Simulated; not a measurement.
Run report: Co5Si8, geometry relaxation (part 2 of 4)

Co5Si8 (slab, 13 atoms in the cell); DFT PBEsol, scalar-relativistic, plane waves, PAW, spin-polarised; cutoff 420 eV, 8×6×1 k-mesh, Gaussian smearing of 0.1 eV, collinear spins. The structure derives from an entry of the Crystallography Open Database. The input holds or restrains some coordinates. It belongs to a series of runs on one base structure; here: Co put at a top Co site.

Geometry of the input (Å; fractional positions):
```
3.7565  0.0000  0.0000
0.0000  5.3125  0.0000
0.0000  0.0000  24.6348
Co 0.5000  0.5000  0.3450
Si 0.0000  0.7500  0.3450
Si 0.0000  0.2500  0.3450
Co 0.0000  0.0000  0.4213
Si 0.5000  0.2500  0.4213
Si 0.5000  0.7500  0.4213
Co 0.5000  0.5000  0.4969
Si 0.0000  0.7520  0.4985
Si 0.0000  0.2480  0.4985
Co 0.0000  0.0000  0.5745
Si 0.5000  0.2493  0.5718
Si 0.5000  0.7507  0.5718
Co 0.0000  0.0000  0.6768
```

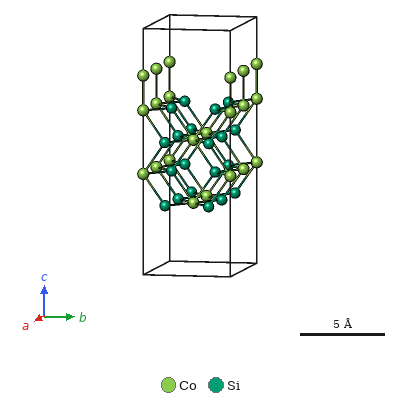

Figure 1. The geometry at step 3 of the log (ball-and-stick view of the 2 × 1 repeat of the cell, with the vacuum cut short, seen slightly off an axis).

**The program's output, continued**
```
SCF iter   1: F=—  HF=-30430.491125 eV  |F-HF|=—  |Δ(HF+E_count)|=         —  Δρ=2.22e-2 (↑1.94e-2 ↓2.22e-2)  dr2=3.72e1  dr2_m=9.85e-2  M=3.217 μB ∫|m|=3.271 μB  β_m=1.00  ethr=3.10e-3  p=0.000 e·Å  D=4.60e-7 V/Å  ΔV_dip=-0.00 eV  dr2_dipole=6.25e0  V_vac-E_F(+/−)=6.93/6.93 eV  ⟨swp⟩=10.4  Hψ=15433  notcnv=0  defer=18
Mixer restart at iter 1: flushing history
efield: sawtooth ramp at fractional position 0.9909 (placed from the atoms, in the widest stretch of the axis that holds none; the zero of the levels goes with the place), width 0.0400; the density the first Hamiltonian is built on has a dipole p = 0.000 e·Å; the dipole correction subtracts the counter field D = 4.60e-7 V/Å, which shifts the + side's vacuum level by -0.00 eV against the − side's; the planar-averaged density in the ramp window peaks in size at 2.5e-6 e/Å³
preconditioner: auto → LDOS  [metal: Δε(μ)=0.007 eV  Ē_g=6.337 eV  σ=0.100 eV  W_gap=0.04  n_scr=88 (ndim 8)  ℏωp=14.7 eV  f_vac=0.548  D(μ)=13.99/eV (n_scr^D=100)]
spin=Collinear: LDOS preconditioning applied to the charge; magnetization (m = ρ↑ − ρ↓) channel mixes plain (no charge-response kernel on spin).
SCF iter   2: F=—  HF=-30428.525926 eV  |F-HF|=—  |Δ(HF+E_count)|=    1.97e0  Δρ=1.35e-2 (↑1.35e-2 ↓1.13e-2)  dr2=1.12e1  dr2_m=1.18e-1  M=2.928 μB ∫|m|=3.062 μB  β_m=0.39  ethr=3.10e-3  p=0.027 e·Å  D=9.93e-3 V/Å  ΔV_dip=-0.24 eV  dr2_dipole=3.57e0  V_vac-E_F(+/−)=5.48/5.72 eV  ⟨swp⟩=3.2  Hψ=5066  notcnv=0  defer=258
density mixer auto → msr1: a metal under ldos (density of states about μ 1.63 of a free-electron gas's, 88 screened modes)
SCF iter   3: F=—  HF=-30433.138115 eV  |F-HF|=—  |Δ(HF+E_count)|=    4.61e0  Δρ=1.08e-2 (↑1.08e-2 ↓9.63e-3)  dr2=6.74e-1  dr2_m=3.35e-1  M=2.738 μB ∫|m|=2.891 μB  β_m=0.45  ethr=3.10e-3  p=0.109 e·Å  D=4.00e-2 V/Å  ΔV_dip=-0.99 eV  dr2_dipole=2.09e-1  V_vac-E_F(+/−)=4.08/5.06 eV  ⟨swp⟩=3.5  Hψ=5422  notcnv=0  defer=244
SCF iter   4: F=—  HF=-30434.598823 eV  |F-HF|=—  |Δ(HF+E_count)|=    1.46e0  Δρ=8.40e-3 (↑5.64e-3 ↓8.40e-3)  dr2=1.85e-1  dr2_m=1.88e-1  M=2.637 μB ∫|m|=2.806 μB  β_m=0.72  ethr=5.76e-4  p=0.124 e·Å  D=4.57e-2 V/Å  ΔV_dip=-1.13 eV  dr2_dipole=8.31e-3  V_vac-E_F(+/−)=3.86/4.99 eV  ⟨swp⟩=2.8  Hψ=5124  notcnv=0  defer=238
SCF iter   5: F=—  HF=-30435.299310 eV  |F-HF|=—  |Δ(HF+E_count)|=         —  Δρ=3.67e-3 (↑3.63e-3 ↓3.67e-3)  dr2=1.96e-1  dr2_m=5.15e-3  M=2.630 μB ∫|m|=2.825 μB  β_m=0.72  ethr=1.58e-4  p=0.126 e·Å  D=4.62e-2 V/Å  ΔV_dip=-1.14 eV  dr2_dipole=2.56e-2  V_vac-E_F(+/−)=3.89/5.03 eV  ⟨swp⟩=3.3  Hψ=6490  notcnv=0  defer=230
SCF iter   6: F=—  HF=-30435.285241 eV  |F-HF|=—  |Δ(HF+E_count)|=   1.41e-2  Δρ=2.71e-3 (↑1.83e-3 ↓2.71e-3)  dr2=5.44e-2  dr2_m=5.93e-3  M=2.579 μB ∫|m|=2.764 μB  β_m=0.63  ethr=1.58e-4  p=0.133 e·Å  D=4.90e-2 V/Å  ΔV_dip=-1.21 eV  dr2_dipole=6.05e-3  V_vac-E_F(+/−)=3.79/5.00 eV  ⟨swp⟩=2.6  Hψ=5696  notcnv=0  defer=235
SCF iter   7: F=—  HF=-30435.279019 eV  |F-HF|=—  |Δ(HF+E_count)|=   6.22e-3  Δρ=1.19e-3 (↑8.32e-4 ↓1.19e-3)  dr2=4.56e-3  dr2_m=2.39e-3  M=2.590 μB ∫|m|=2.775 μB  β_m=0.76  ethr=4.65e-5  p=0.138 e·Å  D=5.06e-2 V/Å  ΔV_dip=-1.25 eV  dr2_dipole=4.32e-5  V_vac-E_F(+/−)=3.75/5.00 eV  ⟨swp⟩=2.5  Hψ=5413  notcnv=0  defer=234
SCF iter   8: F=—  HF=-30435.281265 eV  |F-HF|=—  |Δ(HF+E_count)|=   2.25e-3  Δρ=7.18e-4 (↑4.22e-4 ↓7.18e-4)  dr2=1.54e-3  dr2_m=7.16e-4  M=2.586 μB ∫|m|=2.772 μB  β_m=0.88  ethr=3.90e-6  p=0.139 e·Å  D=5.12e-2 V/Å  ΔV_dip=-1.26 eV  dr2_dipole=3.65e-5  V_vac-E_F(+/−)=3.73/5.00 eV  ⟨swp⟩=2.5  Hψ=5408  notcnv=0  defer=234
SCF iter   9: F=—  HF=-30435.283130 eV  |F-HF|=—  |Δ(HF+E_count)|=   1.86e-3  Δρ=6.41e-4 (↑3.65e-4 ↓6.41e-4)  dr2=2.07e-3  dr2_m=3.45e-4  M=2.570 μB ∫|m|=2.757 μB  β_m=0.92  ethr=1.32e-6  p=0.141 e·Å  D=5.19e-2 V/Å  ΔV_dip=-1.28 eV  dr2_dipole=3.64e-7  V_vac-E_F(+/−)=3.72/4.99 eV  ⟨swp⟩=2.6  Hψ=5438  notcnv=0  defer=234
SCF iter  10: F=—  HF=-30435.283938 eV  |F-HF|=—  |Δ(HF+E_count)|=   8.08e-4  Δρ=4.99e-4 (↑3.23e-4 ↓4.99e-4)  dr2=1.73e-3  dr2_m=1.48e-4  M=2.567 μB ∫|m|=2.754 μB  β_m=0.88  ethr=1.32e-6  p=0.143 e·Å  D=5.25e-2 V/Å  ΔV_dip=-1.29 eV  dr2_dipole=3.89e-5  V_vac-E_F(+/−)=3.69/4.99 eV  ⟨swp⟩=3.0  Hψ=5606  notcnv=0  defer=234
SCF iter  11: F=—  HF=-30435.284317 eV  |F-HF|=—  |Δ(HF+E_count)|=   3.79e-4  Δρ=3.70e-4 (↑3.30e-4 ↓3.70e-4)  dr2=1.75e-3  dr2_m=4.64e-5  M=2.554 μB ∫|m|=2.742 μB  β_m=0.72  ethr=1.32e-6  p=0.142 e·Å  D=5.21e-2 V/Å  ΔV_dip=-1.28 eV  dr2_dipole=5.10e-5  V_vac-E_F(+/−)=3.70/4.98 eV  ⟨swp⟩=2.3  Hψ=5328  notcnv=0  defer=234
SCF iter  12: F=—  HF=-30435.284203 eV  |F-HF|=—  |Δ(HF+E_count)|=   1.14e-4  Δρ=1.15e-4 (↑1.15e-4 ↓1.12e-4)  dr2=1.04e-4  dr2_m=1.91e-5  M=2.545 μB ∫|m|=2.733 μB  β_m=0.69  ethr=1.32e-6  p=0.142 e·Å  D=5.22e-2 V/Å  ΔV_dip=-1.29 eV  dr2_dipole=5.29e-6  V_vac-E_F(+/−)=3.70/4.99 eV  ⟨swp⟩=2.1  Hψ=5260  notcnv=0  defer=234
SCF iter  13: F=—  HF=-30435.284229 eV  |F-HF|=—  |Δ(HF+E_count)|=   2.60e-5  Δρ=5.64e-5 (↑5.64e-5 ↓5.54e-5)  dr2=2.33e-5  dr2_m=5.24e-6  M=2.543 μB ∫|m|=2.731 μB  β_m=0.72  ethr=8.92e-8  p=0.142 e·Å  D=5.22e-2 V/Å  ΔV_dip=-1.29 eV  dr2_dipole=1.74e-8  V_vac-E_F(+/−)=3.70/4.99 eV  ⟨swp⟩=3.0  Hψ=6231  notcnv=0  defer=234
SCF iter  14: F=—  HF=-30435.284239 eV  |F-HF|=—  |Δ(HF+E_count)|=   9.39e-6  Δρ=3.96e-5 (↑2.55e-5 ↓3.96e-5)  dr2=8.77e-6  dr2_m=1.81e-6  M=2.541 μB ∫|m|=2.729 μB  β_m=0.83  ethr=1.99e-8  p=0.142 e·Å  D=5.21e-2 V/Å  ΔV_dip=-1.28 eV  dr2_dipole=3.20e-8  V_vac-E_F(+/−)=3.70/4.99 eV  ⟨swp⟩=2.0  Hψ=4673  notcnv=0  defer=234
SCF iter  15: F=—  HF=-30435.284246 eV  |F-HF|=—  |Δ(HF+E_count)|=   6.97e-6  Δρ=5.48e-5 (↑4.28e-5 ↓5.48e-5)  dr2=3.56e-5  dr2_m=1.45e-6  M=2.540 μB ∫|m|=2.728 μB  β_m=0.70  ethr=7.50e-9  p=0.142 e·Å  D=5.21e-2 V/Å  ΔV_dip=-1.28 eV  dr2_dipole=2.84e-6  V_vac-E_F(+/−)=3.70/4.99 eV  ⟨swp⟩=2.4  Hψ=5337  notcnv=0  defer=234
SCF iter  16: F=—  HF=-30435.284245 eV  |F-HF|=—  |Δ(HF+E_count)|=   6.79e-7  Δρ=6.48e-5 (↑9.06e-6 ↓6.48e-5)  dr2=3.76e-5  dr2_m=4.78e-6  M=2.539 μB ∫|m|=2.727 μB  β_m=0.85  ethr=7.50e-9  p=0.142 e·Å  D=5.21e-2 V/Å  ΔV_dip=-1.28 eV  dr2_dipole=9.62e-6  V_vac-E_F(+/−)=3.70/4.99 eV  ⟨swp⟩=2.0  Hψ=5214  notcnv=0  defer=234
SCF iter  17: F=-30435.284238 eV  HF=-30435.284245 eV  |F-HF|=7.45e-6  |Δ(HF+E_count)|=   1.10e-7  Δρ=2.84e-5 (↑4.89e-6 ↓2.84e-5)  dr2=6.64e-6  dr2_m=9.66e-7  M=2.539 μB ∫|m|=2.727 μB  ethr=7.50e-9  p=0.142 e·Å  D=5.21e-2 V/Å  ΔV_dip=-1.28 eV  dr2_dipole=1.43e-6  V_vac-E_F(+/−)=3.70/4.99 eV  ⟨swp⟩=28.7  Hψ=31099  notcnv=0
SCF 1 converged in 17 iterations: F = -30435.284238 eV  dr2 = 6.64e-6
  greatest PAW one-centre occupation: 1.004 electrons in one spin orbital (limit 2), on the Co atom at site 12 (counted from 0), in its partial waves of l = 1
relax step   1: F+E_penalty+E_count = -30435.28423753 eV  Δ(F+E_penalty+E_count) = +0.000e0 eV  max|allowed force component| = 1.901e0 eV/Å  Δτ_max = 0.0000 Å  (17 SCF iters, dr2 threshold 2.25e-5 eV, accepted)
Initial density: handed on by an earlier stage of this run
Starting moments: Σ|m| = 3 μB on 1 of 13 sites; this step starts from the density that it was given
Initial wavefunctions: those handed on with the density
iter 1 solved again at ethr=3.68e-4 eV; its pass at ethr=3.10e-3 eV (dr2=4.31e-1 eV) is discarded
SCF iter   1: F=—  HF=-30435.569297 eV  |F-HF|=—  |Δ(HF+E_count)|=         —  Δρ=1.17e-2 (↑5.47e-3 ↓1.17e-2)  dr2=4.42e-1  dr2_m=2.51e-1  M=2.491 μB ∫|m|=2.693 μB  β_m=1.00  ethr=3.68e-4  p=0.142 e·Å  D=5.21e-2 V/Å  ΔV_dip=-1.28 eV  dr2_dipole=9.38e-2  V_vac-E_F(+/−)=3.67/4.96 eV  ⟨swp⟩=2.0  Hψ=11851  notcnv=0  defer=175
efield: sawtooth ramp at fractional position 0.9909 (handed on by an earlier solve), width 0.0400; the density the first Hamiltonian is built on has a dipole p = 0.142 e·Å; the dipole correction subtracts the counter field D = 5.21e-2 V/Å, which shifts the + side's vacuum level by -1.28 eV against the − side's; the planar-averaged density in the ramp window peaks in size at 1.4e-6 e/Å³
preconditioner: auto → LDOS  [metal: Δε(μ)=0.010 eV  Ē_g=5.992 eV  σ=0.100 eV  W_gap=0.06  n_scr=88 (ndim 8)  ℏωp=14.7 eV  f_vac=0.565  D(μ)=8.23/eV (n_scr^D=40)]
spin=Collinear: LDOS preconditioning applied to the charge; magnetization (m = ρ↑ − ρ↓) channel mixes plain (no charge-response kernel on spin).
SCF iter   2: F=—  HF=-30435.666906 eV  |F-HF|=—  |Δ(HF+E_count)|=   9.76e-2  Δρ=3.81e-3 (↑3.42e-3 ↓3.81e-3)  dr2=1.32e-1  dr2_m=2.00e-3  M=2.496 μB ∫|m|=2.707 μB  β_m=0.33  ethr=3.68e-4  p=0.161 e·Å  D=5.91e-2 V/Å  ΔV_dip=-1.46 eV  dr2_dipole=3.51e-2  V_vac-E_F(+/−)=3.50/4.96 eV  ⟨swp⟩=2.5  Hψ=5502  notcnv=0  defer=191
density mixer auto → msr1: a metal under ldos (density of states about μ 1.53 of a free-electron gas's, 88 screened modes)
SCF iter   3: F=—  HF=-30435.659891 eV  |F-HF|=—  |Δ(HF+E_count)|=   7.02e-3  Δρ=2.97e-3 (↑2.97e-3 ↓1.65e-3)  dr2=2.24e-2  dr2_m=7.60e-3  M=2.502 μB ∫|m|=2.710 μB  β_m=0.61  ethr=1.13e-4  p=0.170 e·Å  D=6.27e-2 V/Å  ΔV_dip=-1.54 eV  dr2_dipole=4.15e-3  V_vac-E_F(+/−)=3.43/4.97 eV  ⟨swp⟩=2.0  Hψ=3573  notcnv=0  defer=201
SCF iter   4: F=—  HF=-30435.672212 eV  |F-HF|=—  |Δ(HF+E_count)|=   1.23e-2  Δρ=5.72e-4 (↑5.72e-4 ↓5.50e-4)  dr2=1.02e-3  dr2_m=7.05e-4  M=2.507 μB ∫|m|=2.713 μB  β_m=0.80  ethr=1.91e-5  p=0.170 e·Å  D=6.25e-2 V/Å  ΔV_dip=-1.54 eV  dr2_dipole=1.18e-4  V_vac-E_F(+/−)=3.44/4.98 eV  ⟨swp⟩=2.1  Hψ=5296  notcnv=0  defer=201
SCF iter   5: F=—  HF=-30435.673801 eV  |F-HF|=—  |Δ(HF+E_count)|=   1.59e-3  Δρ=4.02e-4 (↑3.06e-4 ↓4.02e-4)  dr2=1.46e-3  dr2_m=1.00e-4  M=2.513 μB ∫|m|=2.721 μB  β_m=0.71  ethr=8.70e-7  p=0.169 e·Å  D=6.21e-2 V/Å  ΔV_dip=-1.53 eV  dr2_dipole=9.85e-5  V_vac-E_F(+/−)=3.45/4.98 eV  ⟨swp⟩=3.0  Hψ=6023  notcnv=0  defer=203
SCF iter   6: F=—  HF=-30435.673635 eV  |F-HF|=—  |Δ(HF+E_count)|=   1.66e-4  Δρ=1.82e-4 (↑1.17e-4 ↓1.82e-4)  dr2=1.26e-4  dr2_m=3.74e-5  M=2.513 μB ∫|m|=2.720 μB  β_m=0.77  ethr=8.70e-7  p=0.168 e·Å  D=6.19e-2 V/Å  ΔV_dip=-1.53 eV  dr2_dipole=1.58e-8  V_vac-E_F(+/−)=3.46/4.98 eV  ⟨swp⟩=2.0  Hψ=5157  notcnv=0  defer=203
SCF iter   7: F=—  HF=-30435.673713 eV  |F-HF|=—  |Δ(HF+E_count)|=   7.84e-5  Δρ=1.17e-4 (↑6.63e-5 ↓1.17e-4)  dr2=5.11e-5  dr2_m=1.69e-5  M=2.517 μB ∫|m|=2.724 μB  β_m=0.89  ethr=1.08e-7  p=0.168 e·Å  D=6.17e-2 V/Å  ΔV_dip=-1.52 eV  dr2_dipole=2.08e-6  V_vac-E_F(+/−)=3.46/4.98 eV  ⟨swp⟩=2.9  Hψ=5801  notcnv=0  defer=203
SCF iter   8: F=—  HF=-30435.673750 eV  |F-HF|=—  |Δ(HF+E_count)|=   3.71e-5  Δρ=1.19e-4 (↑6.35e-5 ↓1.19e-4)  dr2=8.19e-5  dr2_m=1.01e-5  M=2.519 μB ∫|m|=2.727 μB  β_m=0.86  ethr=4.36e-8  p=0.167 e·Å  D=6.16e-2 V/Å  ΔV_dip=-1.52 eV  dr2_dipole=5.14e-7  V_vac-E_F(+/−)=3.47/4.98 eV  ⟨swp⟩=2.6  Hψ=5606  notcnv=0  defer=203
SCF iter   9: F=—  HF=-30435.673755 eV  |F-HF|=—  |Δ(HF+E_count)|=   5.06e-6  Δρ=4.51e-5 (↑2.93e-5 ↓4.51e-5)  dr2=1.79e-5  dr2_m=1.16e-6  M=2.520 μB ∫|m|=2.727 μB  β_m=0.79  ethr=4.36e-8  p=0.167 e·Å  D=6.15e-2 V/Å  ΔV_dip=-1.51 eV  dr2_dipole=1.60e-6  V_vac-E_F(+/−)=3.47/4.98 eV  ⟨swp⟩=2.8  Hψ=5445  notcnv=0  defer=203
SCF iter  10: F=-30435.673751 eV  HF=-30435.673758 eV  |F-HF|=7.71e-6  |Δ(HF+E_count)|=   2.88e-6  Δρ=3.16e-5 (↑1.34e-5 ↓3.16e-5)  dr2=7.65e-6  dr2_m=1.05e-6  M=2.521 μB ∫|m|=2.729 μB  ethr=1.53e-8  p=0.167 e·Å  D=6.15e-2 V/Å  ΔV_dip=-1.51 eV  dr2_dipole=1.68e-6  V_vac-E_F(+/−)=3.47/4.98 eV  ⟨swp⟩=22.6  Hψ=31318  notcnv=0
SCF 2 converged in 10 iterations: F = -30435.673751 eV  dr2 = 7.65e-6
[... from here on the iterations of each SCF are left out, up to the last one ...]
relax step   2: F+E_penalty+E_count = -30435.67375054 eV  Δ(F+E_penalty+E_count) = -3.895e-1 eV  max|allowed force component| = 1.663e0 eV/Å  Δτ_max = 0.1992 Å  (10 SCF iters, dr2 threshold 1.00e-4 eV, accepted)
efield: sawtooth ramp at fractional position 0.9909 (handed on by an earlier solve), width 0.0400; the density the first Hamiltonian is built on has a dipole p = 0.167 e·Å; the dipole correction subtracts the counter field D = 6.15e-2 V/Å, which shifts the + side's vacuum level by -1.51 eV against the − side's; the planar-averaged density in the ramp window peaks in size at 4.7e-6 e/Å³
preconditioner: auto → LDOS  [metal: Δε(μ)=0.007 eV  Ē_g=6.028 eV  σ=0.100 eV  W_gap=0.04  n_scr=88 (ndim 8)  ℏωp=14.7 eV  f_vac=0.570  D(μ)=6.18/eV (n_scr^D=24)]
spin=Collinear: LDOS preconditioning applied to the charge; magnetization (m = ρ↑ − ρ↓) channel mixes plain (no charge-response kernel on spin).
density mixer auto → msr1: a metal under ldos (density of states about μ 1.48 of a free-electron gas's, 88 screened modes)
SCF 3 converged in 9 iterations: F = -30435.911988 eV  dr2 = 3.87e-6
relax step   3: F+E_penalty+E_count = -30435.91198829 eV  Δ(F+E_penalty+E_count) = -2.382e-1 eV  max|allowed force component| = 7.812e-1 eV/Å  Δτ_max = 0.1969 Å  (9 SCF iters, dr2 threshold 1.00e-4 eV, accepted)
efield: sawtooth ramp at fractional position 0.9909 (handed on by an earlier solve), width 0.0400; the density the first Hamiltonian is built on has a dipole p = 0.184 e·Å; the dipole correction subtracts the counter field D = 6.77e-2 V/Å, which shifts the + side's vacuum level by -1.67 eV against the − side's; the planar-averaged density in the ramp window peaks in size at 1.9e-6 e/Å³
preconditioner: auto → LDOS  [metal: Δε(μ)=0.023 eV  Ē_g=6.060 eV  σ=0.100 eV  W_gap=0.13  n_scr=88 (ndim 8)  ℏωp=14.7 eV  f_vac=0.575  D(μ)=6.16/eV (n_scr^D=24)]
spin=Collinear: LDOS preconditioning applied to the charge; magnetization (m = ρ↑ − ρ↓) channel mixes plain (no charge-response kernel on spin).
density mixer auto → msr1: a metal under ldos (density of states about μ 1.49 of a free-electron gas's, 88 screened modes)
SCF 4 converged in 7 iterations: F = -30435.994583 eV  dr2 = 5.77e-5
relax step   4: F+E_penalty+E_count = -30435.99458303 eV  Δ(F+E_penalty+E_count) = -8.259e-2 eV  max|allowed force component| = 3.118e-1 eV/Å  Δτ_max = 0.1532 Å  (7 SCF iters, dr2 threshold 1.00e-4 eV, accepted)
efield: sawtooth ramp at fractional position 0.9909 (handed on by an earlier solve), width 0.0400; the density the first Hamiltonian is built on has a dipole p = 0.189 e·Å; the dipole correction subtracts the counter field D = 6.97e-2 V/Å, which shifts the + side's vacuum level by -1.72 eV against the − side's; the planar-averaged density in the ramp window peaks in size at 6.3e-6 e/Å³
preconditioner: auto → LDOS  [metal: Δε(μ)=0.012 eV  Ē_g=6.038 eV  σ=0.100 eV  W_gap=0.07  n_scr=88 (ndim 8)  ℏωp=14.7 eV  f_vac=0.575  D(μ)=6.89/eV (n_scr^D=30)]
spin=Collinear: LDOS preconditioning applied to the charge; magnetization (m = ρ↑ − ρ↓) channel mixes plain (no charge-response kernel on spin).
density mixer auto → msr1: a metal under ldos (density of states about μ 1.51 of a free-electron gas's, 88 screened modes)
SCF 5 converged in 9 iterations: F = -30436.005385 eV  dr2 = 1.55e-6
relax step   5: F+E_penalty+E_count = -30436.00538534 eV  Δ(F+E_penalty+E_count) = -1.080e-2 eV  max|allowed force component| = 7.745e-2 eV/Å  Δτ_max = 0.0409 Å  (9 SCF iters, dr2 threshold 1.55e-5 eV, accepted)
```

Cost: the PBEsol relaxation behind this (13 atoms in its input) took 16 min (wall time) on 2 threads of Arm Neoverse V1, with a peak memory of 1.4 GiB. The command was `dft run input.yaml --threads 2 --pin off --max-ram 5120MiB --backend cpu --events-out ev --progress --plain --runs-dir out`. The host was shared, so the time is rough. The program was a development build.
